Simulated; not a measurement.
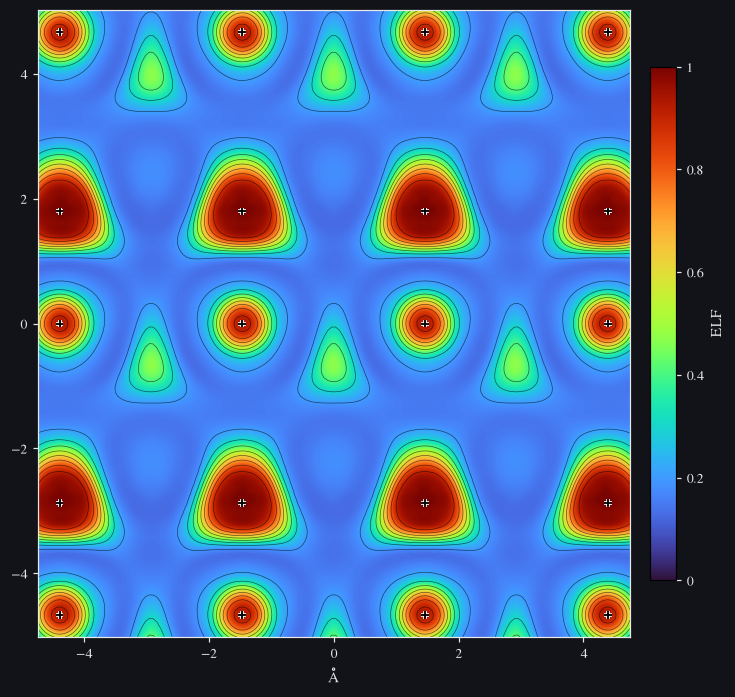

The electron localisation function on a plane through atoms (crosses mark nuclei in the plane).

Theory: DFT, PAW plane waves, r2SCAN.

Candidates:
A. ZrOs, a = 3.24 Å, b = 3.24 Å, c = 3.24 Å, α = 90.00°, β = 90.00°, γ = 90.00°. Space group Pm-3m; computed pressure about 6 GPa in this cell; computed without spin polarisation.
B. Li$_{5}$Sn$_{2}$, a = 4.74 Å, b = 4.74 Å, c = 19.81 Å, α = 90.00°, β = 90.00°, γ = 120.00°. Space group R-3m; computed without spin polarisation.
C. CuH, a = 2.93 Å, b = 2.93 Å, c = 4.67 Å, α = 90.00°, β = 90.00°, γ = 120.00°. Space group P6₃mc; computed pressure about −9 GPa in this cell; computed without spin polarisation.

Which candidate gave the map?

Candidate C: CuH on the (010) plane of the conventional cell, which holds Cu and H. Cu–H (1.80 Å): the ELF climbs to about 1 towards the hydrogen.

Run times: 3 timed runs behind this (inputs of 2 to 7 atoms) took 11 to 46 s of wall time each, on one thread (processor not recorded). The program was a development build.
